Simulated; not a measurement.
Cell and atoms:

```yaml
crystal:
  lattice:
    - [3.77506, 0.00000, 0.00000]
    - [0.00000, 3.77506, 0.00000]
    - [0.00000, 0.00000, 7.71701]
  atoms:
    - { symbol: Ni, position: [0.00000, 0.00000, 0.00000] }
    - { symbol: Al, position: [0.50000, 0.50000, 0.00000] }
    - { symbol: Al, position: [0.00000, 0.50000, 0.25000] }
    - { symbol: Al, position: [0.50000, 0.00000, 0.25000] }
    - { symbol: Ni, position: [0.50000, 0.50000, 0.50000] }
    - { symbol: Al, position: [0.00000, 0.00000, 0.50000] }
    - { symbol: Al, position: [0.50000, 0.00000, 0.75000] }
    - { symbol: Al, position: [0.00000, 0.50000, 0.75000] }
```

> Work out the structure from the coordinates.

Composition: Al3Ni. It is body-centred tetragonal, space group I4/mmm (No. 139). In the cell are 6 Al, 2 Ni, which makes 2 formula units. The neighbours of Ni are twelve Al in a cuboctahedral arrangement at 2.67 to 2.70 Å. The coordination shell of Al holds eight Al and four Ni in a cuboctahedral arrangement (2.67 to 2.70 Å to Al, 2.67 to 2.70 Å to Ni). The bonds build a three-dimensional framework.

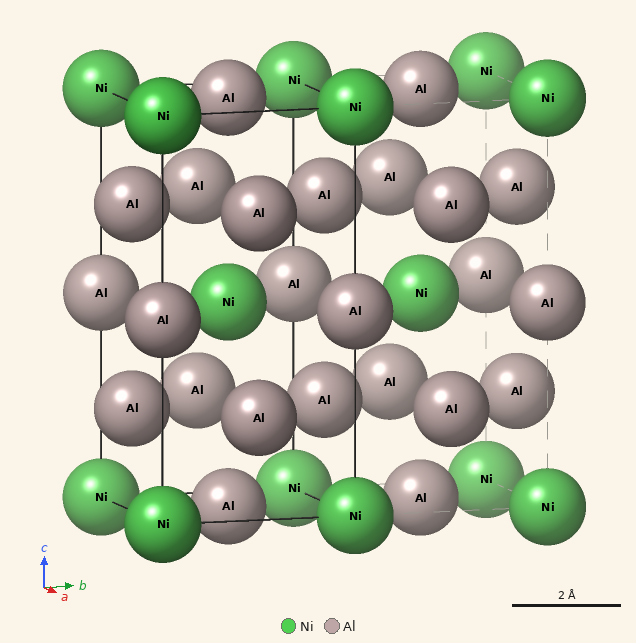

The figure gives a spheres-only picture of the atoms, viewed slightly off an axis. The structure is repeated 1×2×1 times; solid lines mark one conventional unit cell.

The initial geometry was a structure listed in the Materials Project, with elements exchanged, so it need not be a known form of the compound. The cell was then strained or its atoms displaced on purpose. The program was used for an electronic-structure calculation on it.

At this level of theory the cell isn't at rest (compressed, at 4 GPa), so its distances can differ from those at equilibrium, the more so the softer the solid.

Cost: the PBE single point behind this (4 atoms in its input) took 39 s (wall time) on one thread (processor not recorded). The command was `dft run input.yaml --threads 1 --pin off --max-ram 1331MiB --backend cpu --events-out ev --progress --plain --runs-dir out`. The program was a development build.
